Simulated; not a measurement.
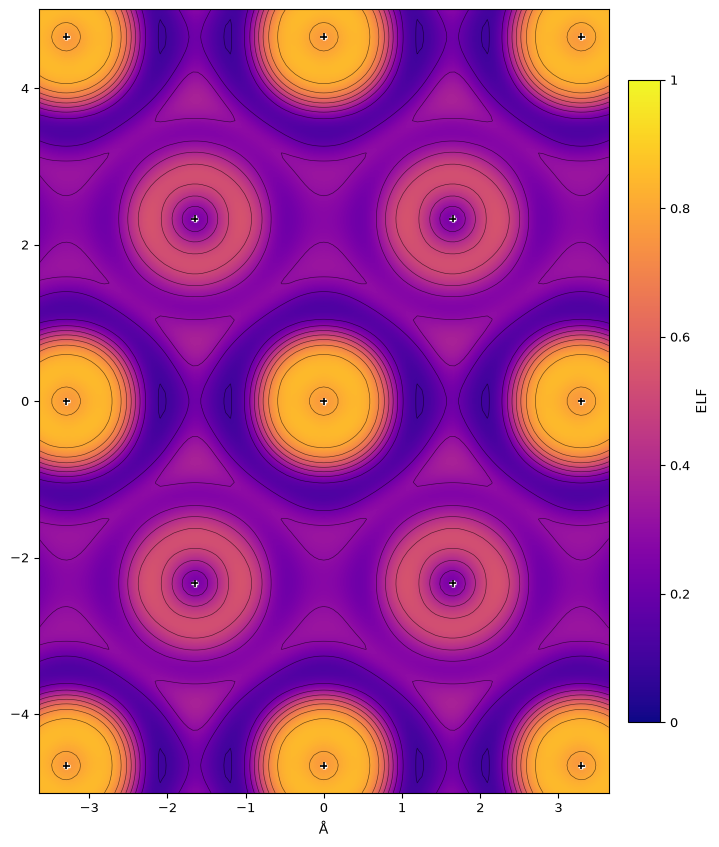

The electron localisation function on a plane through atoms (crosses mark nuclei in the plane).

The calculation used an electronic-structure code, DFT PBE+D3(BJ), scalar-relativistic, plane waves, PAW.

Candidates:
A. C, a = 2.46 Å, b = 2.46 Å, c = 6.73 Å, α = 90.00°, β = 90.00°, γ = 120.00°. Space group P6₃/mmc.
B. HfPd, a = 3.29 Å, b = 3.29 Å, c = 3.29 Å, α = 90.00°, β = 90.00°, γ = 90.00°. Space group Pm-3m; a cell that goes back to a database of computed crystals (as listed there, or changed since), not necessarily the ambient phase.

> Which system is this?

Candidate B: HfPd on the (101̄) plane of the conventional cell, which holds Hf and Pd. Hf–Pd (2.85 Å): the ELF is about 0.25 at the midpoint: no localised pair shows between them.

Run times: of two timed runs behind this (PBE+D3(BJ) cell relaxation), the shorter needed 22 s of wall time and the longer 29 s, on one thread of Arm Neoverse V2 or Intel Xeon Platinum 8375C (Ice Lake). Shared hosts; development build.
